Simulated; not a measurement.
**Single-point calculation of Cs2ReF6 (part 2 of 2)**

Continued. System: Cs2ReF6 (P-3m1, 9 atoms in the cell). Method: DFT LDA+U, scalar-relativistic, plane waves, PAW, Ueff = 1 eV on Re atom 3 d, spin-polarised; cutoff 420 eV, 4×4×4 k-mesh, Gaussian smearing of 0.05 eV, collinear spins. The structure derives from an entry of the Crystallography Open Database. It belongs to a series of runs on one base structure; here: natural orbitals of the symmetric run, filled by rank.

Geometry of the input (Å; fractional positions):
```
6.2680  0.0000  0.0000
-3.1340  5.4282  0.0000
0.0000  0.0000  4.9310
Cs 0.3333  0.6667  0.3003
Cs 0.6667  0.3333  0.6997
Re 0.0000  0.0000  0.0000
F  0.3027  0.1514  0.2165
F  0.8486  0.1514  0.2165
F  0.8487  0.6973  0.2165
F  0.1513  0.3027  0.7835
F  0.1514  0.8487  0.7835
F  0.6973  0.8487  0.7835
```

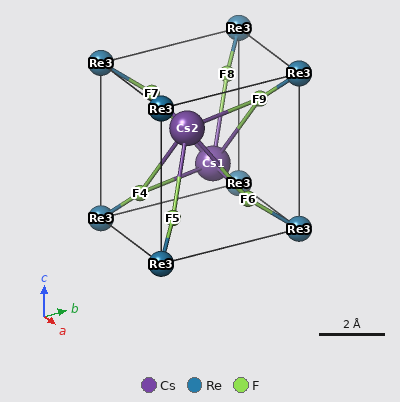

The input geometry (ball-and-stick view of the cell of the calculation, seen slightly off an axis; atoms are numbered from 1 in the order of the input).

**Log, continued**
```
--- Per-component energies (eV) ---
  E_band       = -622.030169
  E_kinetic    = 2051.184231
  E_local      = -6821.606169  (includes V_loc(G=0)·N_el)
  E_nonlocal   = 575.881031
  E_hartree    = 2664.124567
  E_xc         = -1210.875077
  E_vxc        = -1159.287367  (∫ρ·V_xc dr)
  E_hubbard    = 0.688914  (on-site DFT+U / exact-exchange correction)
  E_vhub       = -1.030300  (the Hubbard potential's part of the band-sum identity)
  E_paw        = -19332.036501  (= ΣΔE_a)
  E_vpaw       = -595.430849  (= ΣTr[D̂ρ^β])
  E_aug_tail   = 0.012033  (compensation charges beyond the density's cutoff)
  E_ewald      = -4313.778811
  E_core_change = 1.539699  (= ΣΔE_core)
  E_smearing   = -0.000000  (= −TS)
  E_closure    = -0.000000  (closes the sum)
  Σ components = -26384.866083   (vs F -26384.866083, Δ=0.00e0)
--- Specified on-site occupations, and those of the state reported ---
  electrons in the specified blocks: 3.0500 specified, 4.8163 found
  site 2 (l=d) ↑: largest change of an orbital's occupation 0.3057; electrons 2.9500 specified, 3.6153 found; spectral distance 0.4334
  site 2 (l=d) ↓: largest change of an orbital's occupation 0.2733; electrons 0.1000 specified, 1.2009 found; spectral distance 0.5019
--- Forces (eV/Å), atoms counted from 1 ---
  atom   1  Cs     0.00000000     0.00000000    -0.03031819
  atom   2  Cs    -0.00000000    -0.00000000     0.03031819
  atom   3  Re    -0.00000000     0.00000000     0.00000000
  atom   4  F     -0.10559327    -0.06096430    -0.10366573
  atom   5  F      0.10559327    -0.06096430    -0.10366573
  atom   6  F     -0.00000000     0.12192860    -0.10366573
  atom   7  F      0.00000000    -0.12192860     0.10366573
  atom   8  F     -0.10559327     0.06096430     0.10366573
  atom   9  F      0.10559327     0.06096430     0.10366573
  max |Σ_I F_I| component: 2.78e-17 eV/Å
--- Stress (GPa, compression-positive) ---
       -3.006157       0.000000       0.000000
       -0.000000      -3.006157       0.000000
        0.000000       0.000000      -2.683422
  P = ⅓ Tr σ = -2.8986 GPa (-28.986 kbar)
--- Band table (eV; the first three rows and the last of 26) ---
  k-point 0 ↑: bands = ["-75.6758", "-37.7310", "-37.7310", "-37.6602", "-17.8953", "-17.4625", "-17.4625", "-17.1941", "-17.1941", "-17.1083", "-14.7752", "-14.7247", "-2.5431", "-2.5431", "-2.3086", "-1.6026", "-1.6026", "-1.4507", "-1.2647", "-1.2647", "-1.1076", "-0.3636", "-0.0372", "-0.0372", "0.2422", "0.2707", "0.2707", "1.0538", "1.1375", "1.1375", "1.5386", "1.5386", "1.6755", "1.7349", "1.7770", "1.7770", "5.5706", "5.6716", "5.6716", "9.1863", "10.1540", "10.1540", "11.2333", "12.0977", "12.0977", "12.2729", "12.2729", "12.5127"]
  k-point 1 ↑: bands = ["-75.6757", "-37.7310", "-37.7310", "-37.6603", "-17.8517", "-17.4765", "-17.4765", "-17.1782", "-17.1782", "-17.1502", "-14.7828", "-14.7242", "-2.4586", "-2.4586", "-2.1273", "-1.9271", "-1.9271", "-1.9078", "-1.2087", "-1.2087", "-0.8315", "-0.4246", "-0.0667", "-0.0667", "0.5102", "0.5102", "0.5130", "1.0985", "1.2423", "1.2423", "1.3008", "1.5017", "1.5017", "1.6839", "1.7753", "1.7753", "5.6044", "5.6559", "5.6559", "9.9510", "10.0220", "10.0220", "11.2947", "11.2947", "11.6102", "12.0677", "12.0677", "13.2481"]
  k-point 2 ↑: bands = ["-75.6758", "-37.7309", "-37.7309", "-37.6605", "-17.8018", "-17.4892", "-17.4892", "-17.1986", "-17.1636", "-17.1636", "-14.7892", "-14.7246", "-2.3037", "-2.3037", "-2.1863", "-2.1863", "-2.1353", "-1.9278", "-1.3204", "-1.3204", "-0.9792", "-0.0794", "0.0276", "0.0276", "0.4843", "0.6630", "0.6630", "1.0144", "1.1525", "1.3197", "1.3197", "1.5239", "1.5239", "1.6233", "1.7358", "1.7358", "5.6359", "5.6400", "5.6400", "9.8093", "9.8093", "11.1737", "11.1737", "11.3617", "11.3955", "11.7814", "11.7814", "14.1105"]
  k-point 12 ↓: bands = ["-74.5428", "-36.3721", "-36.3721", "-36.2362", "-17.6038", "-17.3489", "-17.3336", "-17.0333", "-17.0182", "-16.9999", "-14.7870", "-14.7642", "-2.2649", "-2.2476", "-2.0423", "-1.7708", "-1.6341", "-1.5622", "-0.8056", "-0.7590", "-0.7194", "-0.1166", "0.1442", "0.3379", "0.4947", "0.5702", "0.5970", "1.2519", "1.2687", "1.3320", "1.3836", "1.6301", "1.6753", "1.7860", "1.8659", "1.9034", "7.6194", "7.6597", "7.7597", "10.6616", "10.6998", "11.5085", "11.6706", "11.9586", "12.1392", "12.7495", "12.9118", "12.9501"]
Occupation matrices written to [file]
--- Löwdin populations: 9 sites ---
  site symbol       q [e]    m [muB]
     0     Cs      8.1385     0.0057
     1     Cs      8.1385     0.0057
     2     Re     13.2375     2.4298
     3      F      7.5267     0.0854
     4      F      7.5267     0.0854
     5      F      7.5267     0.0854
     6      F      7.5267     0.0854
     7      F      7.5267     0.0854
     8      F      7.5267     0.0854
  spilling = 0.004340 (of n_electrons = 75.000000)
--- Occupation matrices: 1 shell (run DFT+U table (all-electron-ortho-atomic); ε = 4.00e-4) ---
  Re2 d_5D: site group D3d (-3m)
  Re2 d_5D up     Tr n = 3.6153  λ = 0.326 0.326 0.985 0.989 0.989  [2× xz 0.31 (Eg 1.00) Eg(1.00) | z2 1.00 (T2g 1.00) A1g(1.00) | 2× x2-y2 0.31 (T2g 1.00) Eg(1.00)]
  Re2 d_5D dn     Tr n = 1.2009  λ = 0.197 0.209 0.209 0.293 0.293  [z2 1.00 (T2g 1.00) A1g(1.00) | 2× x2-y2 0.29 (T2g 0.99) Eg(1.00) | 2× xz 0.29 (Eg 0.99) Eg(1.00)]
  specified occupation → Re2 d_5D up: matrix, ‖Δ‖_F = 0.4334, Tr Δ = -0.6653, displaced = 0.3327, d_λ = 0.4334; orbital distance = 0.0000
  specified occupation → Re2 d_5D dn: matrix, ‖Δ‖_F = 0.5019, Tr Δ = -1.1009, displaced = 0.5505, d_λ = 0.5019; orbital distance = 0.0000
  Tr n, λ and their labels are of the run-group-symmetrised matrices; stabiliser: 12 of 24 elements of G0×{1,Θ} (closed), max defect 2.1e-15 at τ = 8.5e-5
```

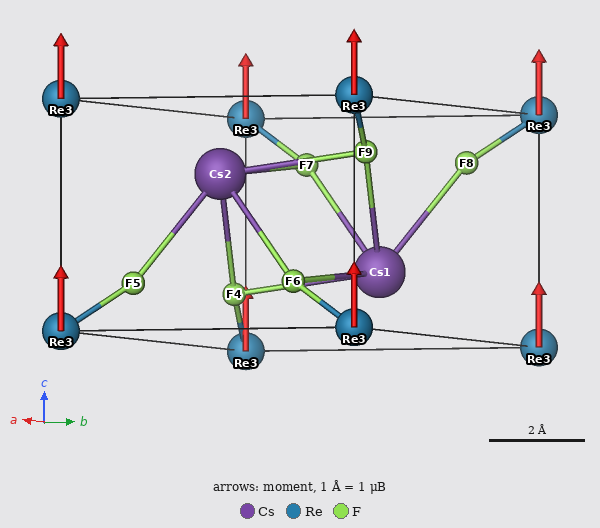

Magnetic moments of the sites as red arrows (ball-and-stick view of the cell of the calculation, seen at an oblique angle; atoms are numbered from 1 in the order of the input); small moments hardly show. The run is collinear, so the axis drawn is arbitrary. Site moments: Re3 (1.41 μB); all 6 F atoms (0.08 μB). They are counted near the atoms and needn't add up to the moment of the cell.

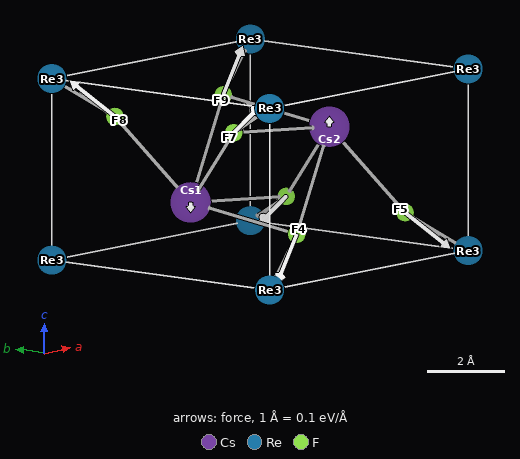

Forces on the atoms as white arrows (ball-and-stick view of the cell of the calculation, seen at an oblique angle; atoms are numbered from 1 in the order of the input). The largest act on all 6 F atoms (0.16 eV/Å). The geometry is not a stationary point of this energy.

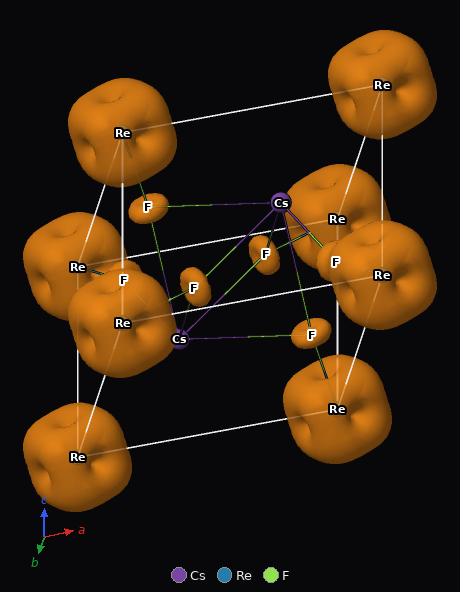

Isosurfaces of the spin density at +0.1 (orange) and −0.1 e/Å³ (purple), seen at an oblique angle. Sticks mark near contacts. The outline is the cell set on symmetry axes. The cell of the calculation (9 atoms) carries 3.0 μB net. Only one sign reaches the isovalue. The plotted fields are those of the smooth pseudo-waves, so they aren't physical inside the PAW spheres.

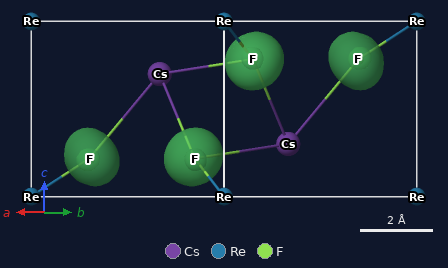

Isosurface of the ELF at 0.7 (green), seen along [110]. Only the valence region is drawn (cores and ρ < 0.01 e/Å³ removed). Sticks mark near contacts. The outline is the cell set on symmetry axes. Along the contacts the grid gives the following. Re–F (1.96 Å): the ELF peaks at about 0.80 in the valence shell of F, 0.6 Å from its nucleus, and drops to about 0.15 between the two atoms. Cs–F (3.10 Å): the ELF is about 0.15 at the midpoint and 0.05 at its lowest between the atoms (a contact without a shared pair).

**Results in brief**

| quantity | value |
| --- | --- |
| outcome | converged |
| space group (tolerance 0.01 Å) | P-3m1 (164) |
| electrons treated | 75 |
| free energy | −26384.8661 eV |
| Fermi energy | 6.670 eV |
| gap on the k-point mesh | 1.83 eV |
| net moment of the cell | 3.00 μB |
| integrated absolute moment | 3.06 μB |
| pressure | −2.90 GPa |
| largest force (length of the vector) | 0.160 eV/Å |
| wall time | 7.9 s (CPU time 30 s) |
| peak memory | 0.66 GiB |

Spin–orbit coupling is left out, which matters for Re.

Hardware used: 4 threads of Arm Neoverse V1. The host was shared with other jobs. The program was a development build.
